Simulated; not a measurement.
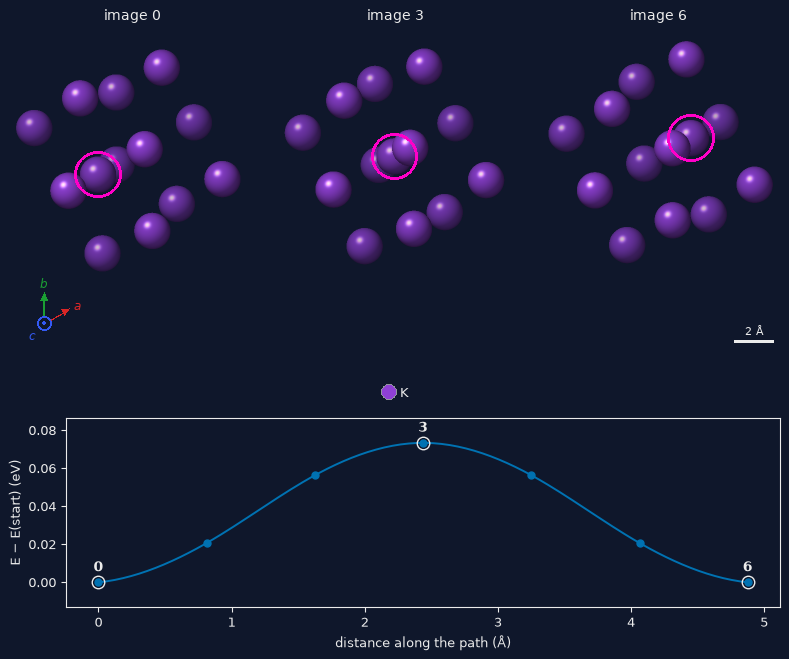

A search for the minimum-energy path of a defect cell of composition K with a K vacancy (23 atoms in the cell) by the nudged elastic band. Images are numbered from 0 (start) to 6 (end). The picture is a spheres-only view of the atoms within 6.2 Å of the middle of the path, seen along the c axis. The moving atom is ringed, with any periodic copies.

Computed with DFT PBEsol, scalar-relativistic, plane waves, PAW. Set-up: plane-wave cutoff 420 eV; k-point mesh 2 × 2 × 2; Gaussian smearing 0.1 eV; 5 movable images; no climbing image; force threshold 0.05 eV/Å; iteration limit 60.

### Read off the barrier and say what moves.

It is a vacancy jump: a nearby atom moves into the empty site and leaves its own site empty. A K atom travels furthest, 4.02 Å from end to end, along [3 0 −1], on a straight line. The barrier is about 0.073 eV in both directions, with image 3 at the top; the ends have the same energy. The band converged in 3 iterations. The largest component of the band force went from 0.09 to 0.0097 eV/Å. No image climbed, so unless symmetry puts the highest image on the saddle point, the true maximum along this path can be higher.

The PBEsol path search behind this (23 atoms in its input) needed 7.8 min (wall time) on 4 threads of Arm Neoverse V1, with a peak memory of 7.8 GiB. The command was `dft run input.yaml --threads 4 --pin off --max-ram 9216MiB --backend cpu --events-out ev --progress --plain --runs-dir out`. The host was shared, so the time is rough. The program was a development build.
